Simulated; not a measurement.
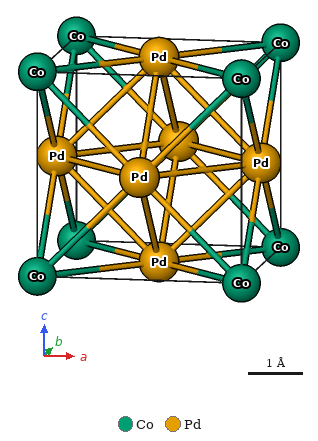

Normal modes of solid CoPd3, at the zone centre. A ball-and-stick model of the cell of the calculation, seen slightly off an axis.

Level of theory: DFT PBE, scalar-relativistic, plane waves, PAW. Settings: plane-wave cutoff 420 eV; k-point mesh 12 × 12 × 12; occupations gaussian; smearing width 0.2 eV; collinear spin.

The frequencies depend somewhat on the k-mesh and the smearing.

Give the spectrum at this point.

The calculation's cell holds 4 atoms, so there are 9 optical modes, in 3 levels. The optical modes span T₂u + 2T₁u. No level is unstable.

| level | symmetry | frequency (cm⁻¹) | activity |
| --- | --- | --- | --- |
| 1 | T₂u | 133 | silent |
| 2 | T₁u | 151 | infrared-active |
| 3 | T₁u | 217 | infrared-active |

The crystal is a metal, so free carriers screen the infrared response.

The displacement patterns (one member of each degenerate set):

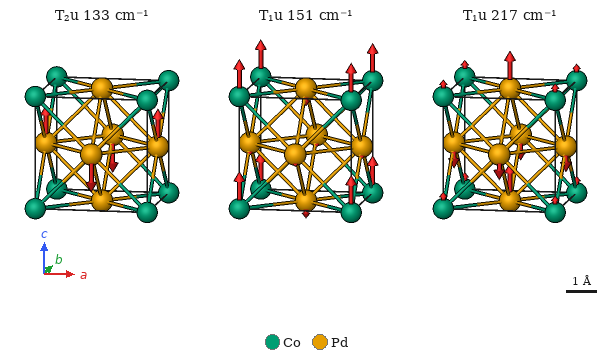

Time and hardware: the PBE phonon run behind this took 40 min (wall time) on one thread of Arm Neoverse N1, with a peak memory of 2 GiB. Launch command: `dft run input.yaml --threads 1 --pin off --max-ram 2560MiB --backend cpu --events-out ev --progress --plain --runs-dir out`. The host was shared, and the program was a development build.
